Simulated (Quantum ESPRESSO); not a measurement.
# Relax calculation, with input and output: Nd (part 2 of 2)

Nd (P6₃/mmc, 4 atoms in the cell); Kohn-Sham DFT of a periodic cell, RPBE, DFT+U, JTH 2.0 PBE, spin-polarised (Quantum ESPRESSO 7.5); cutoff 680.28 eV, 3×3×1 k-mesh, cold smearing of 0.1 eV, collinear spins. The structure derives from an entry of the Crystallography Open Database. The run did not end well. The geometry was changed: volume scaled by 1.25. The settings of this run were made unusual or wrong on purpose.

Geometry of the input (Å; fractional positions):
```
3.9404  0.0000  0.0000
-1.9702  3.4124  0.0000
0.0000  0.0000  12.7103
Nd 0.6667  0.3333  0.2500
Nd 0.3333  0.6667  0.7500
Nd 0.0000  0.0000  0.5000
Nd 0.0000  0.0000  0.0000
```

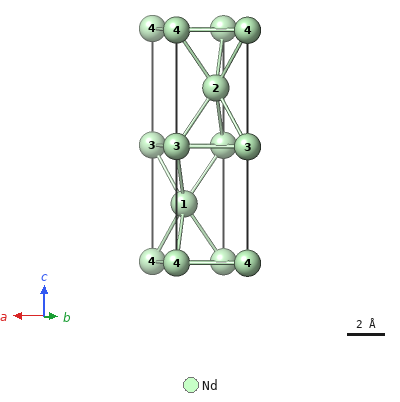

**Figure 1.** The input geometry (ball-and-stick view of the cell of the calculation, seen at an oblique angle; atoms are numbered from 1 in the order of the input). An atom can appear more than once, as a periodic image.

### What the program printed, continued
```
     =================== HUBBARD OCCUPATIONS ===================
     ------------------------ ATOM    1 ------------------------
     Tr[ns(  1)] (up, down, total) =   5.05800  0.00152  5.05952
     Atomic magnetic moment for atom   1 =   5.05648
     SPIN  1
     eigenvalues:
       0.017  0.297  0.927  0.951  0.952  0.954  0.961
     eigenvectors (columns):
       0.500 -0.552 -0.032  0.550  0.336  0.133  0.102
      -0.107  0.042 -0.121  0.023  0.268 -0.710  0.630
       0.621  0.715  0.203  0.002  0.186  0.099  0.130
       0.530 -0.365  0.166 -0.503 -0.487 -0.240  0.101
       0.201 -0.001 -0.833 -0.404  0.280  0.096 -0.122
      -0.126 -0.035 -0.086 -0.096 -0.191  0.615  0.742
       0.118  0.218 -0.463  0.521 -0.655 -0.153  0.003
     occupation matrix ns (before diag.):
       0.518  0.066 -0.032 -0.380 -0.095  0.047  0.023
       0.066  0.944  0.044  0.064  0.017 -0.009  0.005
      -0.032  0.044  0.255 -0.138 -0.112  0.091 -0.169
      -0.380  0.064 -0.138  0.601 -0.097  0.055 -0.004
      -0.095  0.017 -0.112 -0.097  0.897  0.021 -0.031
       0.047 -0.009  0.091  0.055  0.021  0.941  0.018
       0.023  0.005 -0.169 -0.004 -0.031  0.018  0.902
     SPIN  2
     eigenvalues:
       0.000  0.000  0.000  0.000  0.000  0.000  0.000
     eigenvectors (columns):
       0.112 -0.030  0.291  0.247 -0.657 -0.577  0.275
      -0.068  0.120 -0.069  0.105  0.175 -0.578 -0.775
      -0.100  0.006 -0.000 -0.323  0.563 -0.557  0.508
       0.203 -0.577 -0.743  0.223 -0.035 -0.133  0.081
       0.096  0.802 -0.496  0.245 -0.049 -0.020  0.197
      -0.948 -0.041 -0.212 -0.012 -0.229 -0.010  0.050
      -0.156 -0.085  0.260  0.845  0.405  0.068  0.133
     occupation matrix ns (before diag.):
       0.000 -0.000  0.000  0.000  0.000  0.000 -0.000
      -0.000  0.000 -0.000  0.000 -0.000 -0.000 -0.000
       0.000 -0.000  0.000  0.000  0.000 -0.000  0.000
       0.000  0.000  0.000  0.000  0.000  0.000  0.000
       0.000 -0.000  0.000  0.000  0.000  0.000  0.000
       0.000 -0.000 -0.000  0.000  0.000  0.000 -0.000
      -0.000 -0.000  0.000  0.000  0.000 -0.000  0.000
     ------------------------ ATOM    2 ------------------------
     Tr[ns(  2)] (up, down, total) =   0.01835  0.00159  0.01994
     Atomic magnetic moment for atom   2 =   0.01676
     SPIN  1
     eigenvalues:
       0.000  0.001  0.001  0.001  0.002  0.005  0.007
     eigenvectors (columns):
      -0.197 -0.400 -0.328  0.463 -0.669 -0.047  0.171
       0.097 -0.459  0.495 -0.540 -0.428 -0.056 -0.239
       0.126  0.574  0.311  0.239 -0.365 -0.585 -0.157
       0.180  0.445 -0.266 -0.482 -0.426  0.280  0.455
      -0.205 -0.070 -0.595 -0.433  0.082 -0.601 -0.210
      -0.912  0.254  0.191 -0.110 -0.091  0.192 -0.096
      -0.171 -0.181  0.300 -0.066  0.198 -0.419  0.793
     occupation matrix ns (before diag.):
       0.002 -0.000  0.000  0.001 -0.000 -0.000  0.001
      -0.000  0.002  0.000 -0.001  0.001  0.000 -0.001
       0.000  0.000  0.003 -0.001  0.002 -0.000  0.000
       0.001 -0.001 -0.001  0.003 -0.001  0.000  0.002
      -0.000  0.001  0.002 -0.001  0.003 -0.000  0.000
      -0.000  0.000 -0.000  0.000 -0.000  0.001 -0.001
       0.001 -0.001  0.000  0.002  0.000 -0.001  0.006
     SPIN  2
     eigenvalues:
       0.000  0.000  0.000  0.000  0.000  0.000  0.000
     eigenvectors (columns):
       0.642 -0.143  0.726 -0.018 -0.072  0.170  0.073
       0.040  0.127 -0.089 -0.413 -0.160 -0.147  0.870
      -0.080 -0.075 -0.192  0.020 -0.085  0.960  0.151
      -0.208  0.038  0.147 -0.649 -0.598  0.038 -0.393
       0.589 -0.479 -0.596 -0.157 -0.130 -0.095 -0.133
      -0.029 -0.100  0.055 -0.615  0.765  0.099 -0.113
       0.434  0.847 -0.218 -0.071  0.048  0.092 -0.175
     occupation matrix ns (before diag.):
       0.000  0.000  0.000  0.000 -0.000 -0.000 -0.000
       0.000  0.000  0.000 -0.000 -0.000 -0.000 -0.000
       0.000  0.000  0.000 -0.000 -0.000  0.000  0.000
       0.000 -0.000 -0.000  0.000  0.000 -0.000  0.000
      -0.000 -0.000 -0.000  0.000  0.000 -0.000 -0.000
      -0.000 -0.000  0.000 -0.000 -0.000  0.000  0.000
      -0.000 -0.000  0.000  0.000 -0.000  0.000  0.000
     ------------------------ ATOM    3 ------------------------
     Tr[ns(  3)] (up, down, total) =   6.59804  3.74696 10.34500
     Atomic magnetic moment for atom   3 =   2.85107
     SPIN  1
     eigenvalues:
       0.936  0.939  0.942  0.943  0.944  0.946  0.948
     eigenvectors (columns):
       0.461 -0.265 -0.439 -0.230  0.417  0.290  0.463
      -0.037 -0.510  0.427  0.139  0.658 -0.117 -0.300
      -0.677 -0.419 -0.552 -0.009 -0.013 -0.238  0.068
       0.463 -0.465 -0.034 -0.333 -0.436 -0.453 -0.249
      -0.310  0.049  0.417 -0.786  0.055 -0.051  0.324
      -0.075 -0.514  0.353  0.286 -0.440  0.425  0.386
      -0.108 -0.107 -0.145 -0.343 -0.081  0.676 -0.612
     occupation matrix ns (before diag.):
       0.943 -0.001  0.001 -0.003  0.002  0.001 -0.001
      -0.001  0.943 -0.001 -0.001 -0.001 -0.002  0.001
       0.001 -0.001  0.939  0.001 -0.001 -0.001 -0.001
      -0.003 -0.001  0.001  0.942  0.001 -0.002  0.000
       0.002 -0.001 -0.001  0.001  0.943  0.000 -0.001
       0.001 -0.002 -0.001 -0.002  0.000  0.943 -0.001
      -0.001  0.001 -0.001  0.000 -0.001 -0.001  0.946
     SPIN  2
     eigenvalues:
       0.000  0.002  0.016  0.920  0.924  0.925  0.961
     eigenvectors (columns):
       0.021 -0.061 -0.740  0.357  0.525 -0.202 -0.064
      -0.238 -0.371  0.195  0.307 -0.069 -0.002 -0.818
      -0.227  0.146  0.068  0.604 -0.454 -0.522  0.282
      -0.157  0.645  0.248  0.423  0.316  0.465 -0.057
       0.542  0.130 -0.385  0.206 -0.565  0.382 -0.184
       0.748  0.066  0.405  0.146  0.282 -0.395 -0.119
       0.115 -0.632  0.190  0.414  0.120  0.411  0.443
     occupation matrix ns (before diag.):
       0.422  0.116  0.057  0.206 -0.262  0.261  0.088
       0.116  0.734 -0.021  0.144  0.237  0.119 -0.238
       0.057 -0.021  0.854 -0.137  0.117  0.122  0.101
       0.206  0.144 -0.137  0.461  0.088 -0.022  0.349
      -0.262  0.237  0.117  0.088  0.504 -0.240  0.081
       0.261  0.119  0.122 -0.022 -0.240  0.254 -0.113
       0.088 -0.238  0.101  0.349  0.081 -0.113  0.517
     ------------------------ ATOM    4 ------------------------
     Tr[ns(  4)] (up, down, total) =   2.08794  0.00174  2.08967
     Atomic magnetic moment for atom   4 =   2.08620
     SPIN  1
     eigenvalues:
       0.002  0.003  0.006  0.017  0.225  0.881  0.954
     eigenvectors (columns):
       0.001  0.143 -0.696  0.145 -0.183 -0.662  0.051
      -0.334 -0.653  0.039  0.123  0.320 -0.283 -0.513
       0.489 -0.649 -0.033  0.009  0.046 -0.072  0.575
       0.303  0.077  0.568  0.516 -0.385 -0.373 -0.162
      -0.654  0.075  0.285  0.187  0.140 -0.234  0.614
      -0.330 -0.322  0.014 -0.338 -0.818  0.068 -0.003
       0.146  0.131  0.331 -0.741  0.158 -0.527 -0.025
     occupation matrix ns (before diag.):
       0.400  0.127  0.068  0.224  0.160 -0.007  0.297
       0.127  0.346 -0.259  0.145 -0.231 -0.074  0.153
       0.068 -0.259  0.323 -0.069  0.352 -0.014  0.021
       0.224  0.145 -0.069  0.188 -0.028  0.046  0.158
       0.160 -0.231  0.352 -0.028  0.414 -0.042  0.097
      -0.007 -0.074 -0.014  0.046 -0.042  0.157 -0.056
       0.297  0.153  0.021  0.158  0.097 -0.056  0.261
     SPIN  2
     eigenvalues:
       0.000  0.000  0.000  0.000  0.000  0.000  0.001
     eigenvectors (columns):
       0.023  0.302  0.582  0.586 -0.429 -0.198  0.056
      -0.357  0.375 -0.276 -0.150 -0.079 -0.673 -0.417
      -0.341 -0.390 -0.125 -0.001 -0.182 -0.408  0.719
      -0.625 -0.463  0.111  0.073 -0.310  0.313 -0.428
      -0.438  0.622 -0.247 -0.004 -0.109  0.486  0.335
      -0.417  0.058  0.476  0.040  0.764 -0.081  0.064
       0.009  0.109  0.519 -0.792 -0.291  0.004  0.082
     occupation matrix ns (before diag.):
       0.000  0.000  0.000  0.000 -0.000 -0.000 -0.000
       0.000  0.000 -0.000 -0.000 -0.000 -0.000 -0.000
       0.000 -0.000  0.000 -0.000  0.000  0.000  0.000
       0.000 -0.000 -0.000  0.000 -0.000 -0.000 -0.000
      -0.000 -0.000  0.000 -0.000  0.000 -0.000  0.000
      -0.000 -0.000  0.000 -0.000 -0.000  0.000 -0.000
      -0.000 -0.000  0.000 -0.000  0.000 -0.000  0.000

     Number of occupied Hubbard levels =   17.5141

     WARNING!!! Modifying starting ns matrices according to input values

     =================== HUBBARD OCCUPATIONS ===================
     ------------------------ ATOM    1 ------------------------
     Tr[ns(  1)] (up, down, total) =   3.00000  0.00000  3.00000
     Atomic magnetic moment for atom   1 =   3.00000
     SPIN  1
     eigenvalues:
      -0.000 -0.000  0.000  0.000  1.000  1.000  1.000
     eigenvectors (columns):
      -0.230  0.524  0.541 -0.244  0.558  0.091 -0.043
      -0.667 -0.172  0.053  0.058 -0.020 -0.720  0.023
       0.090 -0.567  0.718  0.323 -0.021  0.126 -0.186
       0.111  0.610  0.246  0.465 -0.541 -0.181 -0.110
       0.048 -0.030  0.291 -0.215 -0.260  0.003  0.893
      -0.624  0.030 -0.155  0.436 -0.028  0.602  0.180
       0.300  0.028 -0.142  0.616  0.572 -0.250  0.347
     occupation matrix ns (before diag.):
       0.321 -0.078  0.008 -0.314 -0.183  0.032  0.281
      -0.078  0.519 -0.095  0.139  0.024 -0.428  0.177
       0.008 -0.095  0.051  0.009 -0.161  0.043 -0.108
      -0.314  0.139  0.009  0.338  0.042 -0.114 -0.302
      -0.183  0.024 -0.161  0.042  0.866  0.170  0.160
       0.032 -0.428  0.043 -0.114  0.170  0.395 -0.104
       0.281  0.177 -0.108 -0.302  0.160 -0.104  0.510
     SPIN  2
     eigenvalues:
       0.000  0.000  0.000  0.000  0.000  0.000  0.000
     eigenvectors (columns):
       1.000  0.000  0.000  0.000  0.000  0.000  0.000
       0.000  1.000  0.000  0.000  0.000  0.000  0.000
       0.000  0.000  1.000  0.000  0.000  0.000  0.000
       0.000  0.000  0.000  1.000  0.000  0.000  0.000
       0.000  0.000  0.000  0.000  1.000  0.000  0.000
       0.000  0.000  0.000  0.000  0.000  1.000  0.000
       0.000  0.000  0.000  0.000  0.000  0.000  1.000
     occupation matrix ns (before diag.):
       0.000  0.000  0.000  0.000  0.000  0.000  0.000
       0.000  0.000  0.000  0.000  0.000  0.000  0.000
       0.000  0.000  0.000  0.000  0.000  0.000  0.000
       0.000  0.000  0.000  0.000  0.000  0.000  0.000
       0.000  0.000  0.000  0.000  0.000  0.000  0.000
       0.000  0.000  0.000  0.000  0.000  0.000  0.000
       0.000  0.000  0.000  0.000  0.000  0.000  0.000
     ------------------------ ATOM    2 ------------------------
     Tr[ns(  2)] (up, down, total) =   3.00000  0.00000  3.00000
     Atomic magnetic moment for atom   2 =   3.00000
     SPIN  1
     eigenvalues:
      -0.000  0.000  0.000  0.000  1.000  1.000  1.000
     eigenvectors (columns):
       0.141 -0.793 -0.149  0.075  0.396 -0.362  0.189
      -0.304 -0.595  0.110 -0.035 -0.600  0.397 -0.148
      -0.297  0.126 -0.565  0.284 -0.411 -0.293  0.492
       0.152 -0.025 -0.767 -0.080  0.218  0.525 -0.241
      -0.028 -0.000  0.231  0.208  0.262  0.589  0.698
       0.420 -0.012  0.067  0.856 -0.143  0.051 -0.250
       0.774 -0.030 -0.023 -0.360 -0.421 -0.000  0.305
     occupation matrix ns (before diag.):
       0.324 -0.410  0.036 -0.149  0.023 -0.123 -0.109
      -0.410  0.540  0.057  0.113 -0.027  0.144  0.207
       0.036  0.057  0.496 -0.362  0.063 -0.079  0.323
      -0.149  0.113 -0.362  0.382  0.199  0.056 -0.165
       0.023 -0.027  0.063  0.199  0.902 -0.182  0.102
      -0.123  0.144 -0.079  0.056 -0.182  0.086 -0.016
      -0.109  0.207  0.323 -0.165  0.102 -0.016  0.270
     SPIN  2
     eigenvalues:
       0.000  0.000  0.000  0.000  0.000  0.000  0.000
     eigenvectors (columns):
       1.000  0.000  0.000  0.000  0.000  0.000  0.000
       0.000  1.000  0.000  0.000  0.000  0.000  0.000
       0.000  0.000  1.000  0.000  0.000  0.000  0.000
       0.000  0.000  0.000  1.000  0.000  0.000  0.000
       0.000  0.000  0.000  0.000  1.000  0.000  0.000
       0.000  0.000  0.000  0.000  0.000  1.000  0.000
       0.000  0.000  0.000  0.000  0.000  0.000  1.000
     occupation matrix ns (before diag.):
       0.000  0.000  0.000  0.000  0.000  0.000  0.000
       0.000  0.000  0.000  0.000  0.000  0.000  0.000
       0.000  0.000  0.000  0.000  0.000  0.000  0.000
       0.000  0.000  0.000  0.000  0.000  0.000  0.000
       0.000  0.000  0.000  0.000  0.000  0.000  0.000
       0.000  0.000  0.000  0.000  0.000  0.000  0.000
       0.000  0.000  0.000  0.000  0.000  0.000  0.000
     ------------------------ ATOM    3 ------------------------
     Tr[ns(  3)] (up, down, total) =   3.00000  0.00000  3.00000
     Atomic magnetic moment for atom   3 =   3.00000
     SPIN  1
     eigenvalues:
      -0.000 -0.000  0.000  0.000  1.000  1.000  1.000
     eigenvectors (columns):
      -0.597  0.540 -0.021 -0.150 -0.300  0.168  0.459
       0.282  0.825 -0.009  0.158  0.352 -0.080 -0.292
       0.184  0.073  0.434  0.641 -0.590 -0.108  0.035
       0.143  0.084  0.530 -0.612 -0.117 -0.550  0.038
      -0.211 -0.093  0.013  0.391  0.489 -0.562  0.488
      -0.276 -0.080  0.726  0.062  0.417  0.450 -0.103
       0.624  0.037  0.060 -0.103  0.104  0.364  0.672
     occupation matrix ns (before diag.):
       0.329 -0.253  0.175 -0.040 -0.017 -0.097  0.338
      -0.253  0.216 -0.209 -0.008  0.075  0.141 -0.189
       0.175 -0.209  0.361  0.130 -0.211 -0.298 -0.077
      -0.040 -0.008  0.130  0.318  0.271 -0.300 -0.187
      -0.017  0.075 -0.211  0.271  0.793 -0.099  0.175
      -0.097  0.141 -0.298 -0.300 -0.099  0.387  0.138
       0.338 -0.189 -0.077 -0.187  0.175  0.138  0.596
     SPIN  2
     eigenvalues:
       0.000  0.000  0.000  0.000  0.000  0.000  0.000
     eigenvectors (columns):
       1.000  0.000  0.000  0.000  0.000  0.000  0.000
       0.000  1.000  0.000  0.000  0.000  0.000  0.000
       0.000  0.000  1.000  0.000  0.000  0.000  0.000
       0.000  0.000  0.000  1.000  0.000  0.000  0.000
       0.000  0.000  0.000  0.000  1.000  0.000  0.000
       0.000  0.000  0.000  0.000  0.000  1.000  0.000
       0.000  0.000  0.000  0.000  0.000  0.000  1.000
     occupation matrix ns (before diag.):
       0.000  0.000  0.000  0.000  0.000  0.000  0.000
       0.000  0.000  0.000  0.000  0.000  0.000  0.000
       0.000  0.000  0.000  0.000  0.000  0.000  0.000
       0.000  0.000  0.000  0.000  0.000  0.000  0.000
       0.000  0.000  0.000  0.000  0.000  0.000  0.000
       0.000  0.000  0.000  0.000  0.000  0.000  0.000
       0.000  0.000  0.000  0.000  0.000  0.000  0.000
     ------------------------ ATOM    4 ------------------------
     Tr[ns(  4)] (up, down, total) =   3.00000  0.00000  3.00000
     Atomic magnetic moment for atom   4 =   3.00000
     SPIN  1
     eigenvalues:
      -0.000  0.000  0.000  0.000  1.000  1.000  1.000
     eigenvectors (columns):
       0.026  0.059  0.228  0.025 -0.924  0.279 -0.111
       0.352  0.136 -0.827 -0.276 -0.108  0.193 -0.219
       0.106 -0.985 -0.063 -0.088 -0.061  0.046 -0.021
      -0.003  0.023  0.360 -0.377  0.249  0.251 -0.776
       0.284 -0.034 -0.051  0.863  0.118  0.197 -0.343
       0.848  0.075  0.357 -0.169  0.105  0.100  0.312
      -0.252 -0.004 -0.019 -0.010  0.211  0.878  0.348
     occupation matrix ns (before diag.):
       0.943  0.178  0.072 -0.074 -0.016 -0.104  0.011
       0.178  0.097  0.020  0.191  0.101 -0.060  0.071
       0.072  0.020  0.006  0.013  0.009 -0.008  0.021
      -0.074  0.191  0.013  0.728  0.346 -0.191  0.003
      -0.016  0.101  0.009  0.346  0.171 -0.075  0.079
      -0.104 -0.060 -0.008 -0.191 -0.075  0.119  0.219
       0.011  0.071  0.021  0.003  0.079  0.219  0.936
     SPIN  2
     eigenvalues:
       0.000  0.000  0.000  0.000  0.000  0.000  0.000
     eigenvectors (columns):
       1.000  0.000  0.000  0.000  0.000  0.000  0.000
       0.000  1.000  0.000  0.000  0.000  0.000  0.000
       0.000  0.000  1.000  0.000  0.000  0.000  0.000
       0.000  0.000  0.000  1.000  0.000  0.000  0.000
       0.000  0.000  0.000  0.000  1.000  0.000  0.000
       0.000  0.000  0.000  0.000  0.000  1.000  0.000
       0.000  0.000  0.000  0.000  0.000  0.000  1.000
     occupation matrix ns (before diag.):
       0.000  0.000  0.000  0.000  0.000  0.000  0.000
       0.000  0.000  0.000  0.000  0.000  0.000  0.000
       0.000  0.000  0.000  0.000  0.000  0.000  0.000
       0.000  0.000  0.000  0.000  0.000  0.000  0.000
       0.000  0.000  0.000  0.000  0.000  0.000  0.000
       0.000  0.000  0.000  0.000  0.000  0.000  0.000
       0.000  0.000  0.000  0.000  0.000  0.000  0.000

     Number of occupied Hubbard levels =   12.0000

     total energy              =   -2110.52774790 Ry
     estimated scf accuracy    <      63.77787829 Ry

     total magnetization       =    11.86 Bohr mag/cell
     absolute magnetization    =    11.86 Bohr mag/cell

     iteration #  2     ecut=    50.00 Ry     beta= 0.30
     Davidson diagonalization with overlap
     ethr =  1.00E-02,  avg # of iterations = 10.8

     total energy              =   -2139.90490628 Ry
     estimated scf accuracy    <     711.56876300 Ry

     total magnetization       =     0.61 Bohr mag/cell
     absolute magnetization    =     0.70 Bohr mag/cell

     iteration #  3     ecut=    50.00 Ry     beta= 0.30
     Davidson diagonalization with overlap
     ethr =  1.00E-02,  avg # of iterations = 10.0

     total energy              =   -2151.14481351 Ry
     estimated scf accuracy    <     135.82351022 Ry

     total magnetization       =    11.60 Bohr mag/cell
     absolute magnetization    =    12.81 Bohr mag/cell

     End of self-consistent calculation

     convergence NOT achieved after   3 iterations: stopping

=------------------------------------------------------------------------------=
   JOB DONE.
=------------------------------------------------------------------------------=
```

### What the run reported

- outcome: not converged
- space group (tolerance 0.01 Å): P6₃/mmc (194)
- electrons treated: 56
- free energy: −29267.8162 eV
- gap on the k-point mesh: none (metallic)
- net moment of the cell: 11.60 μB
- integrated absolute moment: 12.81 μB
- hardware: 1 thread of Intel Xeon @ 2.80GHz (Skylake/Cascade Lake), 24 GiB of memory available, shared host
- wall time: 63 s
- peak memory: 1.1 GiB

### Diagnosis

Some settings of this run were drawn to be unusual or wrong (electron_maxstep set to 3). The run did not converge. Its last values aren't those of a finished run. Further notes kept with the run: potentials made for another functional. Points of doubt noted for this run: coarse mesh; potentials made for another functional.
